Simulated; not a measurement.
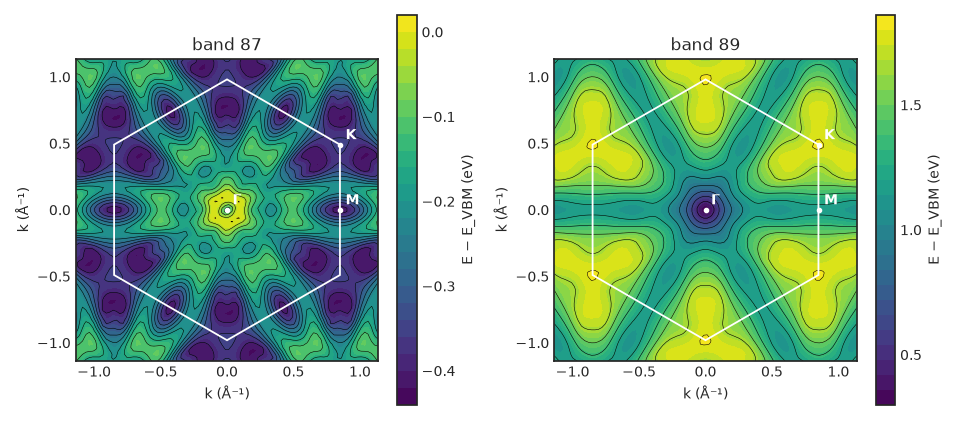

Two bands of one free-standing Bi2Te2PbS2 layer cut from the bulk crystal (space group of the slab cell P-3m1) over the plane of the sheet: the highest mostly filled and the lowest mostly empty one.

Level of theory: DFT PBE, spin-orbit coupling, plane waves, PAW; levels and slopes on a k mesh at the converged density. Non-magnetic. With an inversion centre and no moment every band is doubly degenerate; a pair is shown and named once. The levels come from a k mesh of 24×24×1 points. The geometry was not relaxed.

Give both levels and their distance at the named points.

```csv
point,lower band (eV),upper band (eV),distance (eV)
Γ,−0.16,0.30,0.47
K,−0.35,1.82,2.17
M,−0.42,1.17,1.59
```

Where are the band edges of the whole zone?

The valence band has six equivalent maxima on the K–Γ line, principal masses 0.19 and 0.57 mₑ; the conduction band has one minimum at Γ, mass 0.092 mₑ in all directions. The gap is indirect, 0.30 eV at this level of theory, which underestimates gaps and can reorder valleys that lie close.

Timing: the run behind this (7 atoms in its input) took 5.7 min on 2 threads of Intel Xeon 6975P-C (Granite Rapids), with a peak memory of 2.9 GiB. The host was shared, so the time is rough. The program was a development build.
